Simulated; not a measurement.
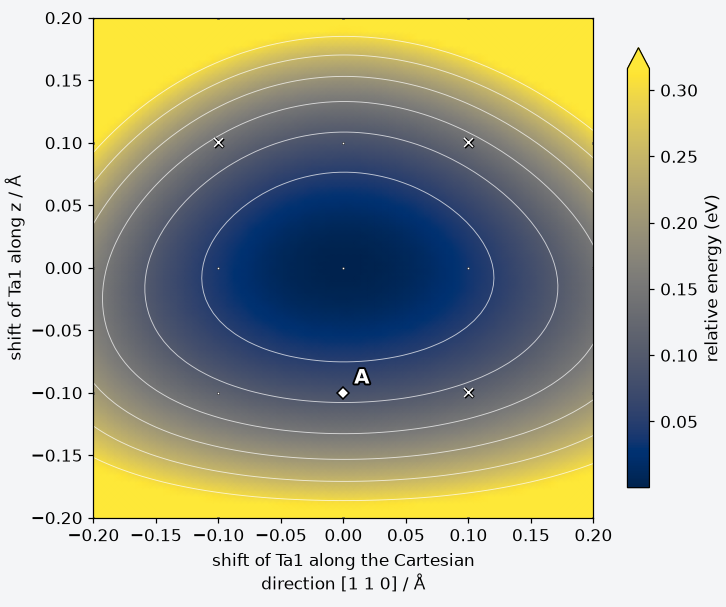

Ta2N (P-3m1, No. 164; 3 atoms in the cell). Atom Ta1 is moved over a plane while all other atoms and the cell stay fixed (its periodic images move with it) (x along [1 0 0], y along [1 2 0], z along [0 0 1] of the conventional cell). Coordinates scanned: (1) shift of Ta1 along the Cartesian direction [1 1 0]; (2) shift of Ta1 along z. Grid: 5 × 5 points. At 3 points there is no value. Points are written as (first, second). Energies are in eV per cell, from the lowest grid point. Method: DFT PBEsol, scalar-relativistic, plane waves, PAW. Settings: cutoff 420 eV, k-mesh 18×18×10 in the order of the run's cell vectors, gaussian smearing 0.15 eV, no spin polarisation.

Drawn: a smooth colour map with a few white contour lines, crosses at grid points without a value, dots at the grid points, one colour for all values above the top of the scale, the point A. Between grid points the surface is interpolated.

Is A at rest? If not, where is it pushed?

Answer. A, at (0.0 Å, −0.1 Å), is not a stationary point. The computed force is 1.8 eV/Å in the plane, pointing up in the picture (components 0.0 and 1.8 eV/Å).
